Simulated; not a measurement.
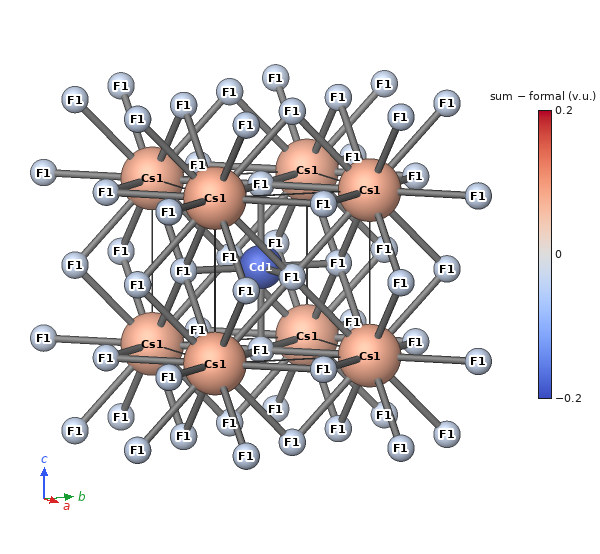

Atoms of CsCdF$_{3}$ (Pm-3m) coloured by their computed bond-valence sum less the size of their formal valence (view slightly off an axis).

Bond valence s = exp((R0 − d)/b), R0 fitted to published crystal structures with b = 0.37 Å; R0 in Å: Cs+–F 2.283; Cd2+–F 1.802.

The cell is taken from the input geometry of an electronic-structure calculation (not necessarily at equilibrium).

```
CELL_PARAMETERS angstrom
4.48681 0.00000 0.00000
0.00000 4.48681 0.00000
0.00000 0.00000 4.48681
ATOMIC_POSITIONS crystal
Cs 0.00000 0.00000 0.00000
Cd 0.50000 0.50000 0.50000
F 0.00000 0.50000 0.50000
F 0.50000 0.00000 0.50000
F 0.50000 0.50000 0.00000
```

Site labels: Cs1 at 0.000, 0.000, 0.000; Cd1 at 0.500, 0.500, 0.500; F1 at 0.000, 0.500, 0.500.

Question: Which site departs most from its formal valence?

Answer: Cd1, whose sum is 1.82 against 2: it is underbonded, its bonds being long for the ion.

Question: Give the sums of all sites.

Answer:
| site | x, y, z | formal valence | bond-valence sum | difference |
| --- | --- | --- | --- | --- |
| Cs1 | 0.000, 0.000, 0.000 | +1 | 1.08 | 0.08 |
| Cd1 | 0.500, 0.500, 0.500 | +2 | 1.82 | -0.18 |
| F1 | 0.000, 0.500, 0.500 | −1 | 0.97 | -0.03 |

Question: Is the structure strained by this measure?

Answer: The global instability index (root mean square of the differences over all atoms) is 0.09 v.u.: little strain. The cell was not relaxed for this table, and a volume that is off by a few per cent shifts all sums together.

The LDA single point behind this (5 atoms in its input) needed 3.2 s on one thread (processor not recorded). The program was a development build.
